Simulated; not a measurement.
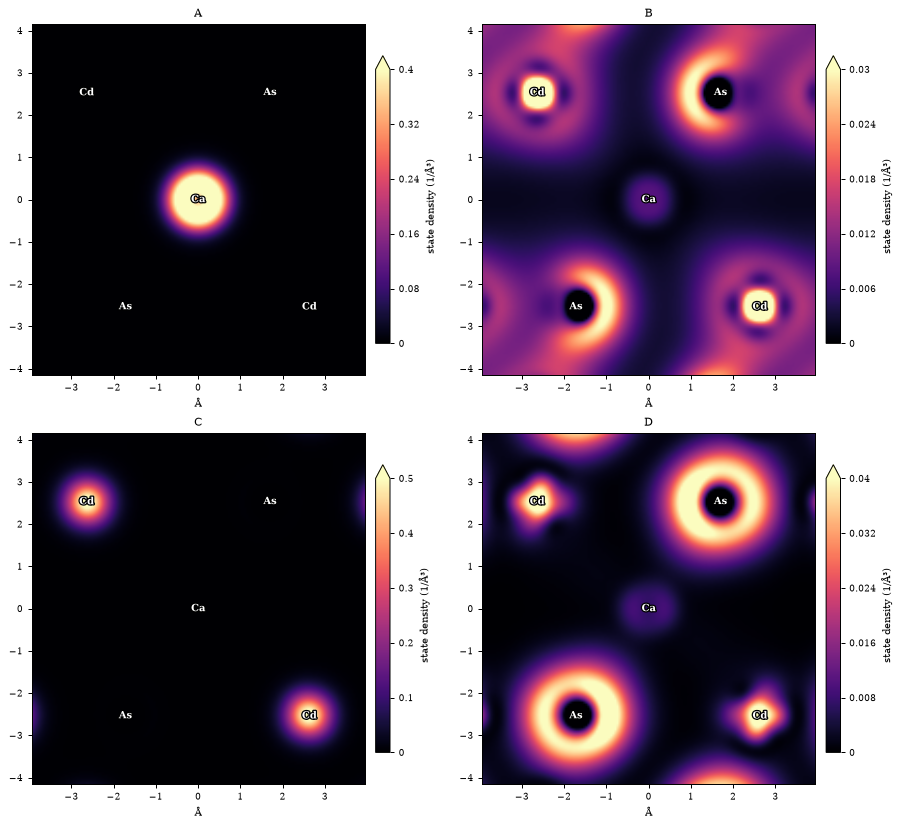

CaCd2As2: densities of the states in four energy windows, on the (110) plane of the conventional cell.

Space group P-3m1; the calculation finds a residual pressure of about 2 GPa at this fixed cell.

All numbers below come from an electronic-structure code, DFT PBE, scalar-relativistic, plane waves, PAW.

The plotted fields are those of the smooth pseudo-waves, so they aren't physical inside the PAW spheres.

```cif
data_structure
_symmetry_space_group_name_H-M 'P 1'
_symmetry_Int_Tables_number 1
_cell_length_a 4.3910
_cell_length_b 4.3910
_cell_length_c 7.1840
_cell_angle_alpha 90.000
_cell_angle_beta 90.000
_cell_angle_gamma 120.000
_cell_volume 119.96
loop_
_atom_site_label
_atom_site_type_symbol
_atom_site_fract_x
_atom_site_fract_y
_atom_site_fract_z
_atom_site_occupancy
Ca1 Ca 0.00000 0.00000 0.00000 1
Cd1 Cd 0.33333 0.66667 0.63310 1
Cd2 Cd 0.66667 0.33333 0.36690 1
As1 As 0.33333 0.66667 0.23820 1
As2 As 0.66667 0.33333 0.76180 1
```

Q: The windows, about the valence-band maximum, are −22.29 to −22.17 eV, −9.1 to −8.0 eV, −5.1 to −3.3 eV and −0.6 to 0.0 eV. Which panel shows which?

A: Panel A: −22.29 to −22.17 eV, a separate group of bands (semicore or deep states), mainly Ca 3p (over 95 %).
Panel B: −5.1 to −3.3 eV, the lower third of the upper valence band, mainly As 4p (60 %) and Cd 5s (30 %).
Panel C: −9.1 to −8.0 eV, a separate group of bands, mainly Cd 4d (95 %).
Panel D: −0.6 to 0.0 eV, the top of the valence band, mainly As 4p (95 %).
The characters are Löwdin shares on a minimal set of atomic orbitals.

Of two timed runs behind this (inputs of 5 atoms), the shorter needed 19 s of wall time and the longer 46 s, on 2 threads of Arm Neoverse N1. Launch command: `dft run input.yaml --threads 2 --pin off --max-ram 4096MiB --backend cpu --events-out ev --progress --plain --runs-dir out`. The hosts were shared with other jobs. The program was a development build.
